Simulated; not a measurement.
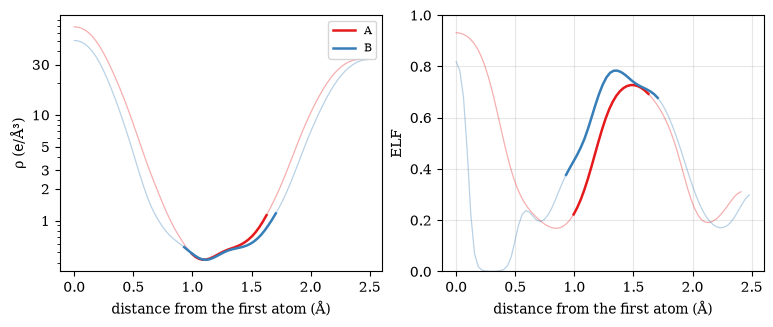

Ga₁₅CuAs₁₆ (cell with a defect). Valence pseudo-density and ELF along straight lines between neighbouring atoms. Thin, pale parts lie inside the atomic spheres.

Spin-polarised.

The calculation used an electronic-structure code, DFT PBE, scalar-relativistic, plane waves, PAW.

The density is the valence pseudo-density of a PAW calculation; it isn't the true density close to the nuclei.

Input

```
crystal:
  lattice:
    - [5.7453846591, -5.7453846591, 5.7453846591]
    - [-5.7453846591, 5.7453846591, 5.7453846591]
    - [-5.7453846591, -5.7453846591, -5.7453846591]
  atoms:
    - { symbol: Cu, position: [0.2525159941, 0.2452016393, 0.4953908832], spin: 2.0 }
    - { symbol: Ga, position: [0.5, 0.25, 0.25] }
    - { symbol: Ga, position: [0.75, 0.25, 0.0] }
    - { symbol: Ga, position: [0.0, 0.5, 0.5] }
    - { symbol: Ga, position: [0.25, 0.5, 0.25] }
    - { symbol: Ga, position: [0.0, 0.25, 0.75] }
    - { symbol: Ga, position: [0.75, 0.75, 0.5] }
    - { symbol: Ga, position: [0.5, 0.5, 0.0] }
    - { symbol: Ga, position: [0.75, 0.5, 0.75] }
    - { symbol: Ga, position: [0.0, 0.75, 0.25] }
    - { symbol: Ga, position: [0.5, 0.0, 0.5] }
    - { symbol: Ga, position: [0.25, 0.75, 0.0] }
    - { symbol: Ga, position: [0.75, 0.0, 0.25] }
    - { symbol: Ga, position: [0.5, 0.75, 0.75] }
    - { symbol: Ga, position: [0.0, 0.0, 0.0] }
    - { symbol: Ga, position: [0.25, 0.0, 0.75] }
    - { symbol: As, position: [0.2505760394, -0.0026409965, 0.5059570413] }
    - { symbol: As, position: [0.5, 0.0, 0.25] }
    - { symbol: As, position: [0.75, 0.0, 0.0] }
    - { symbol: As, position: [-0.0105823102, 0.2434002972, 0.492858542] }
    - { symbol: As, position: [0.2531425879, 0.2532978217, 0.2538277963] }
    - { symbol: As, position: [0.0, 0.0, 0.75] }
    - { symbol: As, position: [0.75, 0.5, 0.5] }
    - { symbol: As, position: [0.5, 0.25, 0.0] }
    - { symbol: As, position: [0.75, 0.25, 0.75] }
    - { symbol: As, position: [0.0, 0.5, 0.25] }
    - { symbol: As, position: [0.5, 0.75, 0.5] }
    - { symbol: As, position: [0.25, 0.5, 0.0] }
    - { symbol: As, position: [0.75, 0.75, 0.25] }
    - { symbol: As, position: [0.5059909302, 0.4988304469, 0.7469023672] }
    - { symbol: As, position: [0.0, 0.75, 0.0] }
    - { symbol: As, position: [0.25, 0.75, 0.75] }
  host:
    lattice:
      - [0.0, 2.8726923295, 2.8726923295]
      - [2.8726923295, 0.0, 2.8726923295]
      - [2.8726923295, 2.8726923295, 0.0]
    atoms:
      - { symbol: Ga, position: [0.0, 0.0, 0.0] }
      - { symbol: As, position: [0.25, 0.25, 0.25] }
basis:
  ecutwfc: 420
  xc_grid: 2
kpoints:
  mp_grid: { grid: [2, 2, 2], shift: [0.5, 0.5, 0.5] }
hamiltonian:
  xc: pbe
scf:
  occupations: { method: gaussian, width: 0.02 }
output:
  forces: true
  stress: false
  eigenvalues: true
  populations: true
  charged_corrections: { defect_position: [0.25, 0.25, 0.5] }
  write_density: true
  write_potential: true
  elf: true
  volumetric_format: npy
magnetization:
  spin_polarized: true
relax:
  adjacent_minimum: "off"
  f_tol: 0.025
  max_steps: 60
```

Launched as:

```sh
dft run input.yaml --threads 8 --pin off --max-ram 22528MiB --backend cpu --events-out ev --progress --plain --runs-dir out
```

The fields are those of the run's last geometry, not of the input's.

> Which curve belongs to which contact (Cu–As and Ga–As)? The first atom named is at distance zero.

Curve A: Cu–As (2.41 Å): ρ is about 0.47 e/Å³ halfway; the ELF is about 0.50 at the midpoint. Curve B: Ga–As (2.48 Å): ρ at the midpoint is about 0.48 e/Å³, with its minimum of 0.43 e/Å³ about 1.1 Å from Ga; the ELF peaks at about 0.80 between the atoms.

Time and hardware: a run of the PBE relaxation behind this (32 atoms in its input) took 6.3 min on 8 threads of Arm Neoverse V2, with a peak memory of 7.1 GiB. The machine was shared, and the program was a development build.
